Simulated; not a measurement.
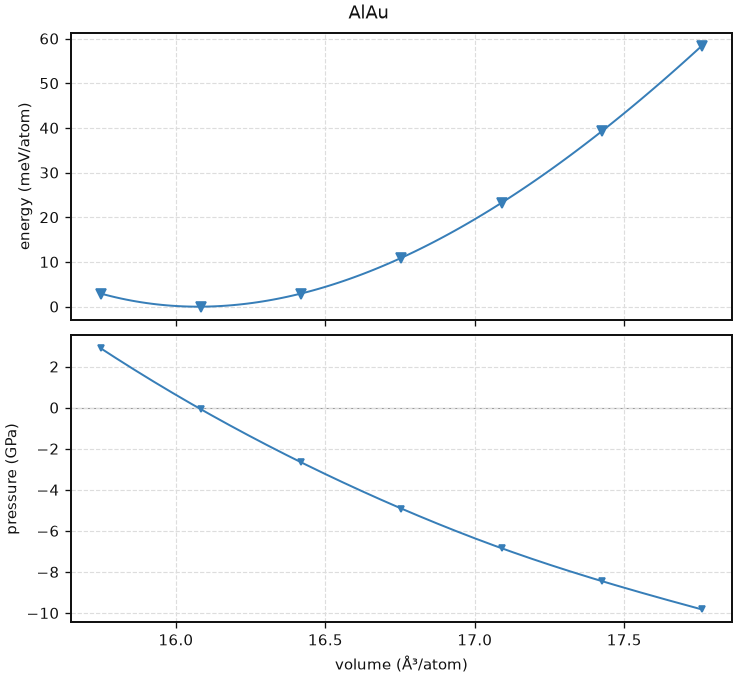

Plotted: energy and pressure against volume for AlAu, space group Pm-3m (No. 221).

Cell as given: a = 3.224 Å, b = 3.224 Å, c = 3.224 Å, α = 90.00°, β = 90.00°, γ = 90.00°; 2 atoms.

Method: plane-wave DFT, no spin polarisation; energies at scaled volumes of the given cell, shape and fractions fixed, counted from the fit's minimum, third-order Birch-Murnaghan fit. Level: r2SCAN.

- k mesh: 8×8×8
- occupations: Fermi–Dirac
- smearing width: 0.05 eV
- potentials: built-in PAW
- wave cutoff: 500 eV
- density cutoff: 2000 eV

Question: Give the fitted equation-of-state parameters.

Answer: A third-order Birch–Murnaghan fit gives V0 = 16.07 Å³/atom, B0 = 135 GPa and B′ = 6.2.

Question: Read off the course of the pressure.

Answer: It falls from 2.89 GPa at volume 15.75 Å³/atom to −9.82 GPa at 17.76 Å³/atom, and changes sign near 16.08 Å³/atom.

Keep in mind: spin-orbit coupling left out, heavy elements.

The computed values:

```csv
volume (Å³/atom),energy (meV/atom),pressure (GPa)
15.75,2.91,2.89
16.08,0.03,-0.08
16.42,2.95,-2.66
16.75,10.93,-4.91
17.09,23.28,-6.84
17.42,39.31,-8.44
17.76,58.44,-9.82
```

Run time: a run of the r2SCAN equation of state behind this (2 atoms in its input) took 21 s (wall time) on 2 threads of Intel Xeon at 2.5 GHz (Skylake/Cascade Lake). The host was shared, so the time is rough. The program was a development build.
